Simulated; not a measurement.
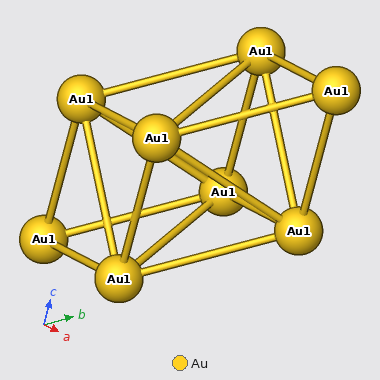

The system is Au (Fm-3m, No. 225; 1 atom in the cell); the picture shows the reference structure. The cell is strained homogeneously, by one strain along x and y and another along z, with fractional coordinates fixed (x, y and z along the cube axes). First axis: strain along x and y. Second axis: strain along z. Grid: 5 × 5 points. All energies are given in meV/atom relative to the lowest grid point. The reference cell is the one listed in the database, not relaxed at this level. Computed with DFT PBEsol, scalar-relativistic, plane waves, PAW. Settings: cutoff 420 eV, k-mesh 20×20×20, gaussian smearing 0.15 eV, no spin polarisation.

Its coordinates:

```
CELL_PARAMETERS angstrom
0.00000 2.04550 2.04550
2.04550 0.00000 2.04550
2.04550 2.04550 0.00000
ATOMIC_POSITIONS crystal
Au 0.00000 0.00000 0.00000
```

Range: strain along x and y from −3.0 to 3.0 %; strain along z from −3.0 to 3.0 %.

> Predict the map.

The lowest grid point is at strain along x and y = 0.0 %, strain along z = 0.0 %. No other kind of well shows on this grid. The highest grid point, strain along x and y = −3.0 %, strain along z = −3.0 %, lies 75.5 meV/atom above the lowest.

| strain along z ↓, strain along x and y → | −3.0 | −1.5 | 0.0 | 1.5 | 3.0 |
| --- | --- | --- | --- | --- | --- |
| 3.0 | 10.9 | 2.3 | 11.6 | 36.0 | 73.0 |
| 1.5 | 18.4 | 1.7 | 3.8 | 21.7 | 53.1 |
| 0.0 | 31.3 | 5.8 | 0.0 | 11.0 | 36.2 |
| −1.5 | 50.2 | 15.1 | 0.8 | 4.3 | 22.9 |
| −3.0 | 75.5 | 30.1 | 6.7 | 2.0 | 13.3 |

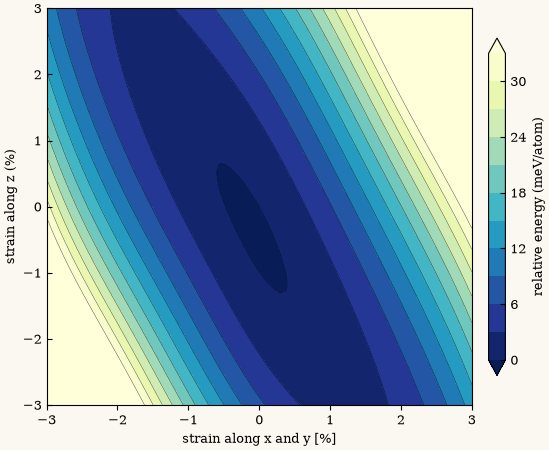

In the figure: filled contours, one colour for all values above the top of the scale. Between grid points the surface is interpolated.
